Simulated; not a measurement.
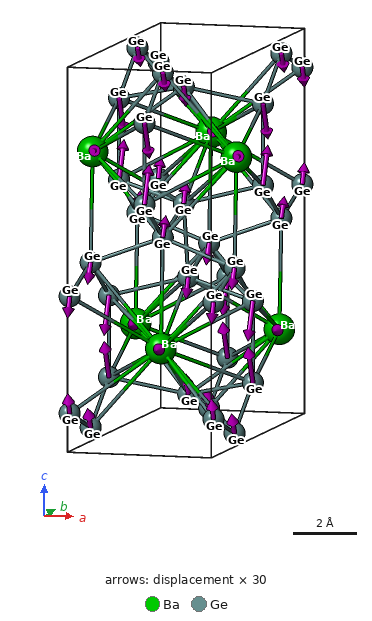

A relaxation of a crystal of BaGe$_{6}$ (built on the database_63 type). The starting structure is drawn; purple arrows show the displacements (the part carried along by the change of the cell is left out), magnified 30 times.

A ball-and-stick model of the conventional cell (2 times the calculation's cell), seen slightly off an axis. Lengths and directions refer to the drawn axes.

Case: structure reported for this formula (Cmcm, No. 63).

Computed with DFT PBE, scalar-relativistic, plane waves, PAW.

Input file:
```yaml
crystal:
  lattice:
    - [2.3845, -5.3885, 0.0]
    - [2.3845, 5.3885, 0.0]
    - [0.0, 0.0, 12.385]
  atoms:
    - { symbol: Ba, position: [0.7304, 0.2696, 0.75] }
    - { symbol: Ba, position: [0.2696, 0.7304, 0.25] }
    - { symbol: Ge, position: [0.751, 0.249, 0.0357] }
    - { symbol: Ge, position: [0.249, 0.751, 0.5357] }
    - { symbol: Ge, position: [0.249, 0.751, 0.9643] }
    - { symbol: Ge, position: [0.751, 0.249, 0.4643] }
    - { symbol: Ge, position: [0.554, 0.446, 0.144] }
    - { symbol: Ge, position: [0.446, 0.554, 0.644] }
    - { symbol: Ge, position: [0.446, 0.554, 0.856] }
    - { symbol: Ge, position: [0.554, 0.446, 0.356] }
    - { symbol: Ge, position: [0.9766, 0.0234, 0.098] }
    - { symbol: Ge, position: [0.0234, 0.9766, 0.598] }
    - { symbol: Ge, position: [0.0234, 0.9766, 0.902] }
    - { symbol: Ge, position: [0.9766, 0.0234, 0.402] }
basis:
  ecutwfc: 420
kpoints:
  mp_grid: { grid: [10, 10, 4] }
hamiltonian:
  xc: pbe
scf:
  occupations: { method: gaussian, width: 0.1 }
output:
  forces: true
  stress: true
  eigenvalues: true
relax:
  adjacent_minimum: "off"
  f_tol: 0.01
  max_steps: 80
  cell: { stress_tol: 0.05 }
```

Run as
```bash
dft run input.yaml --threads 1 --pin off --max-ram 2560MiB --backend cpu --events-out ev --progress --plain --runs-dir out
```

Atoms of which element are displaced furthest, and by how much?

Answer. Germanium: up to 0.046 Å, against 0.018 Å for barium.

What happened in the run?

Answer. The energy falls by 11.9 meV per atom in 3 accepted moves (4 points after the start). Largest force component: 0.47 eV/Å at the start, 0.0051 eV/Å at the end. Pressure: 2.70 GPa at the start and 0.00 GPa at the end. The SCF was repeated once at an unchanged geometry on a basis and grid sized afresh for the cell, which shifted the energy by 0.1 meV per atom at most. The largest moves relative to the cell, 0.046 Å, are those of Ge7, Ge8, Ge9 and Ge10. Ge8 goes along [0 1 2]. Largest moves by element: Ge 0.046 Å, Ba 0.018 Å. The volume changes by +4.7 %, with a 4.769 → 4.826 Å (+1.2 %), b 10.777 → 10.926 Å (+1.4 %), c 12.385 → 12.635 Å (+2.0 %). Near-neighbour distances that change, for instance: Ba1–Ge3 3.545 → 3.642 Å, Ge11–Ge13 2.479 → 2.571 Å, Ba1–Ge12 3.676 → 3.730 Å, Ge3–Ge5 2.543 → 2.593 Å. The space group stays Cmcm (No. 63). Cost: 24 min on 1 thread of Arm Neoverse V1, with other jobs on the host, peak memory 2.2 GiB.
